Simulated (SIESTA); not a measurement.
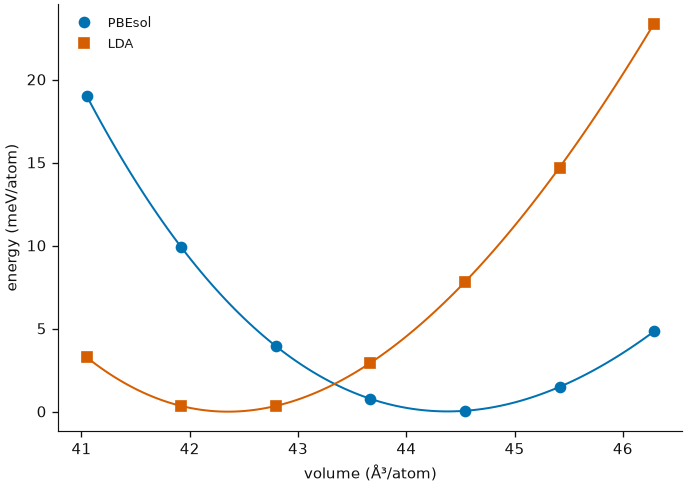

The plot gives the computed energy against volume, with one curve for each functional, for Cs₂SnI₆ (space group Fm-3m).

Calculation (SIESTA 5.4.2): DFT in numerical atomic orbitals with pseudopotentials, no spin polarisation; energies at scaled volumes of the given cell, shape and fractions fixed, counted from the fit's minimum, third-order Birch-Murnaghan fit. All runs: no spin polarisation.

```tsv
setting	value
k mesh	3×3×3
occupations	Fermi–Dirac
smearing width	0.05 eV
potentials	PseudoDojo 0.4 standard, converted to PSML, two zetas on semicore shells
```

The numbers behind the figure:

PBEsol:
```tsv
volume (Å³/atom)	energy (meV/atom)
41.05	19.03
41.92	9.92
42.80	3.92
43.67	0.78
44.54	0.05
45.42	1.46
46.29	4.83
```

LDA:
```tsv
volume (Å³/atom)	energy (meV/atom)
41.05	3.27
41.92	0.34
42.80	0.35
43.67	2.94
44.54	7.81
45.42	14.70
46.29	23.36
```

Limits of the calculation: mulliken charges mean little with such far-reaching orbitals; the atomic fractions, and in a volume scan the shape, are frozen while scaling, which makes layered, chain and framework solids too stiff.

Wall-clock times with 9 atoms in the input: LDA single point (7 runs), 50 to 55 s each; PBEsol single point (7 runs), 55 to 61 s each; LDA equation of state, 6.1 min; PBEsol equation of state, 6.8 min. They ran on one thread of Arm Neoverse V2. Each time covers all that its run computed. The hosts were shared, so the times are rough.
